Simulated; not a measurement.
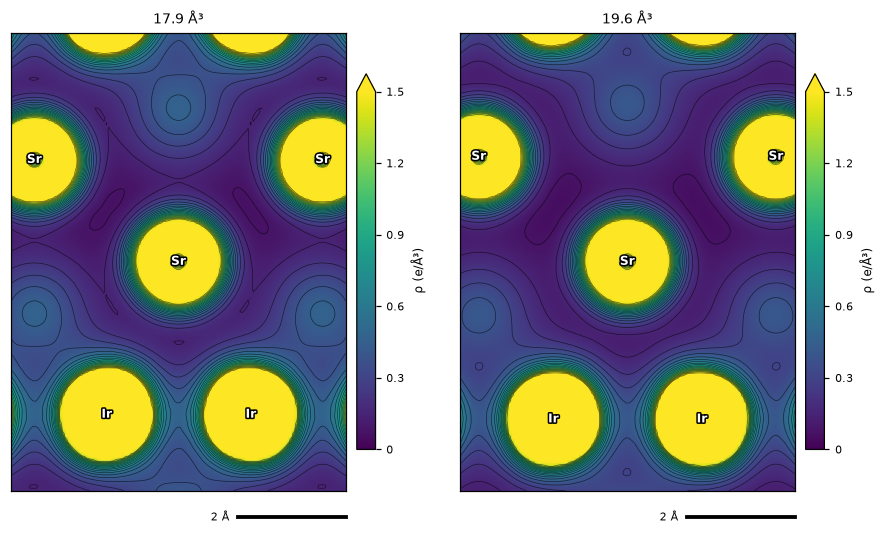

SrIr2. The valence electron density of cells scaled evenly to different volumes (given per atom above each panel), on the (011̄) plane of each (indices in the axes of the cell below), at one length scale and on one colour scale.

Computed without spin polarisation.

Method: DFT r2SCAN, scalar-relativistic, plane waves, PAW.

In a PAW calculation such maps are meaningful between the atoms, not at the nuclei.

The largest cell:

```
CELL_PARAMETERS angstrom
0.00000 3.88646 3.88646
3.88646 0.00000 3.88646
3.88646 3.88646 0.00000
ATOMIC_POSITIONS crystal
Sr 0.00000 0.00000 0.00000
Sr 0.25000 0.25000 0.25000
Ir 0.62500 0.62500 0.62500
Ir 0.12500 0.62500 0.62500
Ir 0.62500 0.62500 0.12500
Ir 0.62500 0.12500 0.62500
```

| volume (Å³/atom) | Ir–Ir contact in the plane (Å) | ρ at its midpoint (e/Å³) | pressure (GPa) | 
| --- | --- | --- | --- |
| 17.86 | 2.666 | 0.470 | 11.6 | 
| 18.43 | 2.694 | ? | ? | 
| 19.57 | 2.748 | 0.411 | −4.4 | 

**What values belong in the row with question marks?**

Over the known rows ln ρ falls by 1.64 per Å of Ir–Ir distance (the line through the two), which gives 0.449 e/Å³ at 2.694 Å; the calculation gives 0.447 e/Å³. For the pressure, a straight line in volume between the neighbouring rows gives 6.3 GPa; the calculation gives 5.3, lower because pressure rises ever faster on compression.

Run times: 3 timed runs behind this (r2SCAN single point; inputs of 6 atoms) took 32 to 36 s of wall time each, on 4 threads of AMD EPYC (Zen 3). Launch command: `dft run input.yaml --threads 4 --pin off --max-ram 10240MiB --backend cpu --events-out ev --progress --plain --runs-dir out`. The hosts were shared, so the times are rough. The program was a development build.
